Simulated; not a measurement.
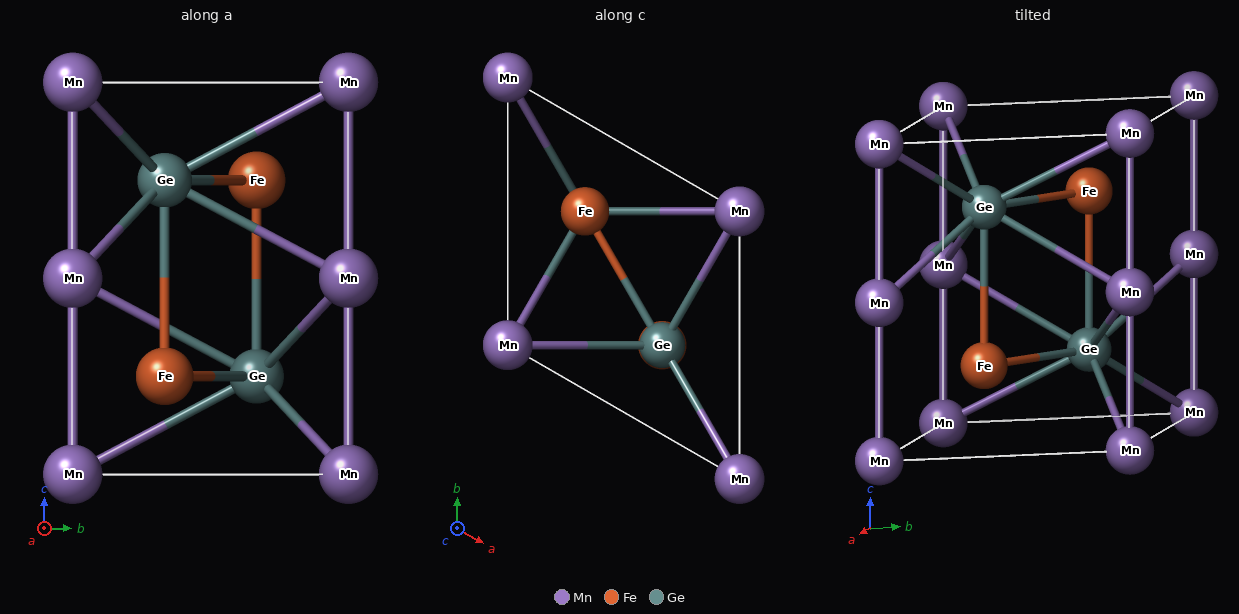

The image is a ball-and-stick drawing of a crystal, viewed along the a axis, along the c axis and slightly off an axis. The conventional unit cell is drawn as a box.

Lattice: a = 4.097 Å, b = 4.097 Å, c = 5.042 Å, α = 90.00°, β = 90.00°, γ = 120.00°.

> Determine the stoichiometry.

MnFeGe. The cell holds 2 Mn, 2 Fe, 2 Ge, counting shared atoms by their share.

> Determine the space group.

P6_3/mmc (No. 194), with Mn on 2a, Fe on 2d and Ge on 2c.

> To which structure type does it belong?

ZrBeSi type.

Provenance: a structure listed in the Materials Project. Earlier steps of the study may have refined or changed the cell and positions. It was set up as input for a calculation with the program.

Run time: the PBE phonon run behind this lasted 5.2 min of wall time on one thread of Intel Xeon 6975P-C (Granite Rapids), with a peak memory of 1.9 GiB. The host was shared, and the program was a development build.
